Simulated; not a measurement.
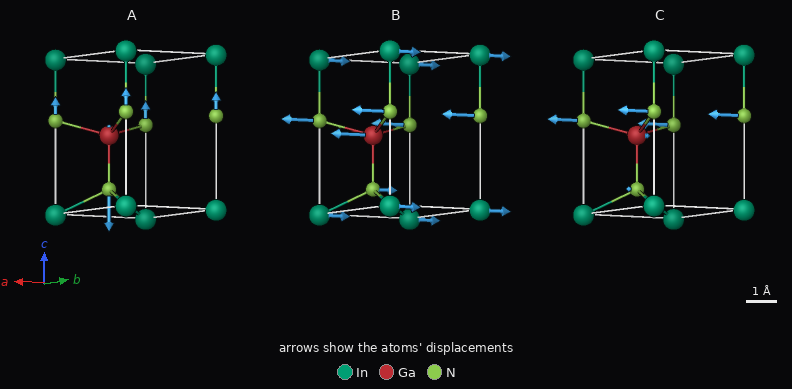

Three optical modes of a crystal of InGaN2 relaxed at 22 GPa at the zone centre, in no order (one member of each degenerate set). Displacements are drawn as blue arrows; their common scale and sign are arbitrary. Style: ball-and-stick. Shown: the cell of the calculation, from a free direction.

Theory: DFT PBE, scalar-relativistic, plane waves, PAW. Set-up: plane-wave cutoff 420 eV; k-point mesh 12 × 12 × 8; occupations fixed; target pressure 22 GPa; no spin polarisation.

Frequencies are those without the non-analytic (LO–TO) term.

Question: Rank the modes by frequency, softest first.

Answer: B (91 cm⁻¹), C (527 cm⁻¹), A (736 cm⁻¹). B, E: The Ga and N (1a) sublattices move against the In and N (1c) sublattices, along a; it mainly bends the In–N, Ga–N bonds; the kinetic energy is shared as Ga 52 %, In 36 %, N 12 %. C, E: The In atoms hardly move; the N (1a) and N (1c) sublattices move against the Ga sublattice, along a; it stretches the Ga–N bonds (1.96 Å); the kinetic energy is shared as N 84 %, Ga 16 %. A, A₁: The In atoms stay at rest; the N (1c) sublattice moves against the N (1a) and Ga sublattices, along c; it stretches short Ga–N bonds (1.88 Å); the kinetic energy is shared as N 97 %, Ga 3 %.

Run time: the PBE phonon run behind this took 5.7 min of wall time on one thread of Intel Xeon 6975P-C (Granite Rapids), with a peak memory of 1.8 GiB. Launch command: `dft run input.yaml --threads 1 --pin off --max-ram 3072MiB --backend cpu --events-out ev --progress --plain --runs-dir out`. The host was shared, and the program was a development build.
